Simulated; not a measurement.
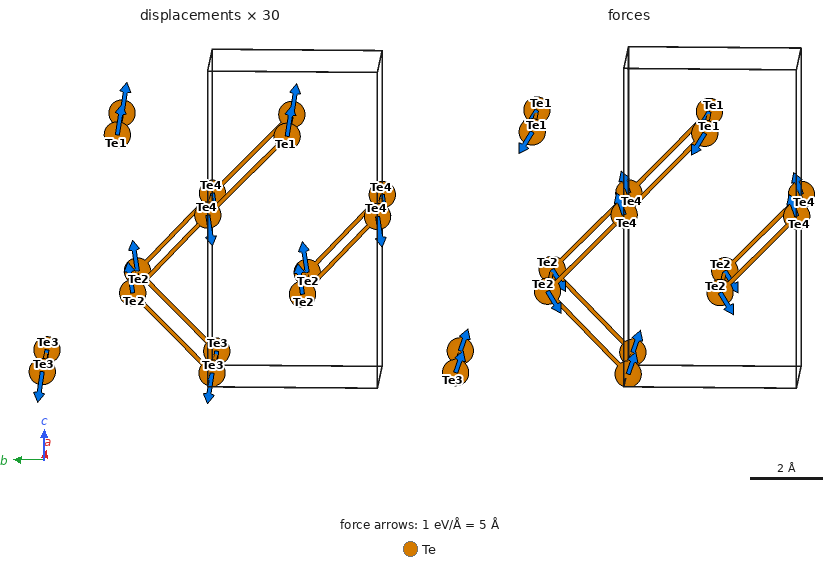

Left: a symmetric starting cell of Te, with blue arrows for the displacements applied to it (without the part that the change of the cell carries along). Right: the displaced structure with the computed forces. Besides, the cell is strained by +1.6 % along b, +0.8 % along c, −0.3 % along a (volume +2.2 %). A ball-and-stick model of the cell of the calculation, repeated 2 × 2 × 1 with one cell outlined, seen from a free direction.

Method: DFT PBE, scalar-relativistic, plane waves, PAW. Settings: plane-wave cutoff 420 eV; k-point mesh 14 × 10 × 6; occupations gaussian; smearing width 0.1 eV; no spin polarisation.

Question: Where do the forces point?

Answer: Atoms are displaced by 0.03 Å relative to the cell: Te2 0.03 Å along [0 1 3]. No relaxation follows. The starting cell wasn't computed here and needn't be at equilibrium, so pressure and forces aren't due to the change alone. Among the bonded contacts that change: Te–Te 3.166 → 3.248 Å, Te–Te 3.131 → 3.122 Å. The space group stays Pmc2_1 (No. 26). The pressure is −0.9 GPa (not all of it need come from the change, since the unchanged cell can be under pressure at this level too). The principal stresses (compression positive) are 1.1 GPa along a, −1.5 GPa along c, −2.2 GPa along b. The largest forces, 0.15 eV/Å, act on Te1 and Te2; on Te1 it points along [0 1 −1]. The forces mostly point back along the displacements (cosine −0.95).

The PBE single point behind this (4 atoms in its input) took 87 s of wall time on one thread (processor not recorded). Command: `dft run input.yaml --threads 1 --pin off --max-ram 1331MiB --backend cpu --events-out ev --progress --plain --runs-dir out`. The program was a development build.
